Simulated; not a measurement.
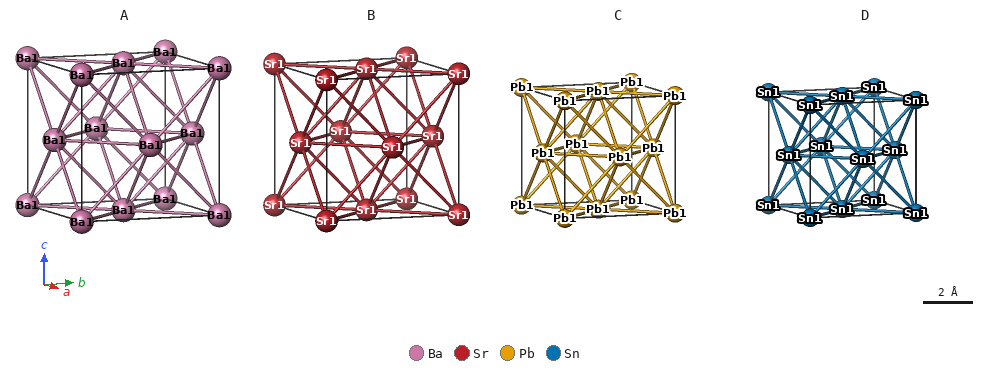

One structure type (space group Fm-3m for the parent) with different elements on its sites, each relaxed in cell and atoms to zero pressure (within 0.1 GPa). A ball-and-stick model of the conventional cell (4 times the calculation's cell), seen slightly off an axis. Lengths and directions refer to the drawn axes.

The calculation used DFT PBEsol, scalar-relativistic, plane waves, PAW. Settings: plane-wave cutoff 420 eV; occupations gaussian; smearing width 0.1 eV; no spin polarisation. The k-mesh is chosen for each cell (12×12×12, 16×16×16).

> Give the formulas, and rank the crystals by volume per atom, smallest first.

D = Sn (26.5 Å³), C = Pb (30.0 Å³), B = Sr (51.8 Å³), A = Ba (58.5 Å³).

> Which have a band gap?

Ba: metallic; Sr: metallic; Pb: metallic; Sn: metallic.

Time and hardware: 4 of the runs behind this (PBEsol cell relaxation) needed 1.5 to 13 s of wall time each, on 1 to 4 threads of Arm Neoverse V1. The hosts were shared with other jobs. The program was a development build.
